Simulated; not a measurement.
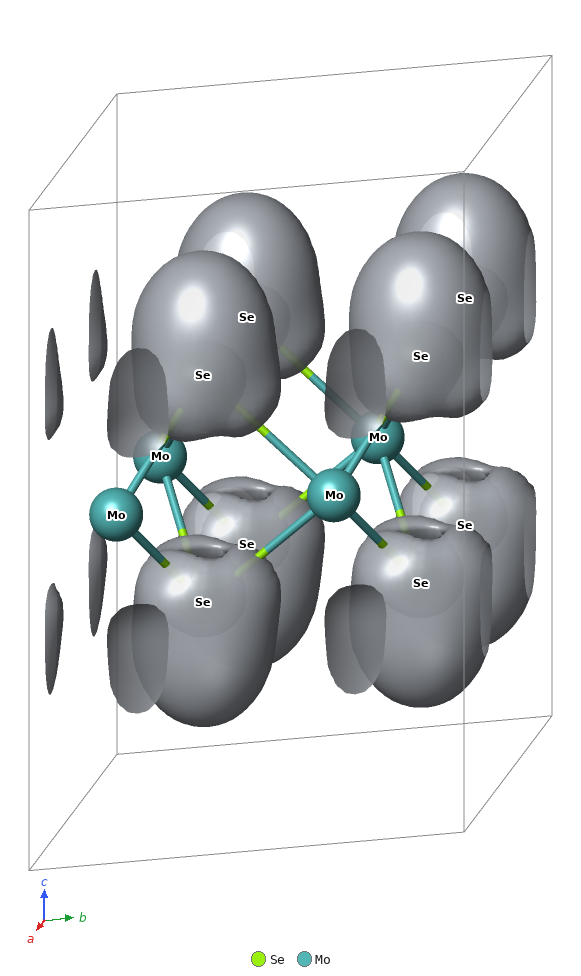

Figure. MoSe₂ (slab). Isosurface of the ELF at 0.7 (grey), seen slightly off an axis. Core shells and regions of very low density are left out. Sticks mark near contacts.

Computed without spin polarisation.

The calculation used DFT PBE+D3(BJ), scalar-relativistic, plane waves, PAW.

Question: Identify the bonds, lone pairs and shells in this picture.

Answer: The ELF exceeds this value in two regions wrapped around Se (the valence shell of each), counted in one cell of 3 atoms. Counts are for one cell; the picture repeats the cell along the surface.

Values along the shortest contacts:
Mo–Se (2.53 Å): the ELF is about 0.50 at the midpoint.

Question: Does the calculation make it a metal, or give it a gap?

Answer: It is gapped, with a Kohn–Sham gap of 1.6 eV on the k-point mesh (the band edges may lie off the mesh, which would make the gap smaller).

Cost: the PBE+D3(BJ) cell relaxation behind this (3 atoms in its input) took 42 s (wall time) on one thread of Intel Xeon at 2.7 GHz, with a peak memory of 0.52 GiB. The host was shared with other jobs. The program was a development build.
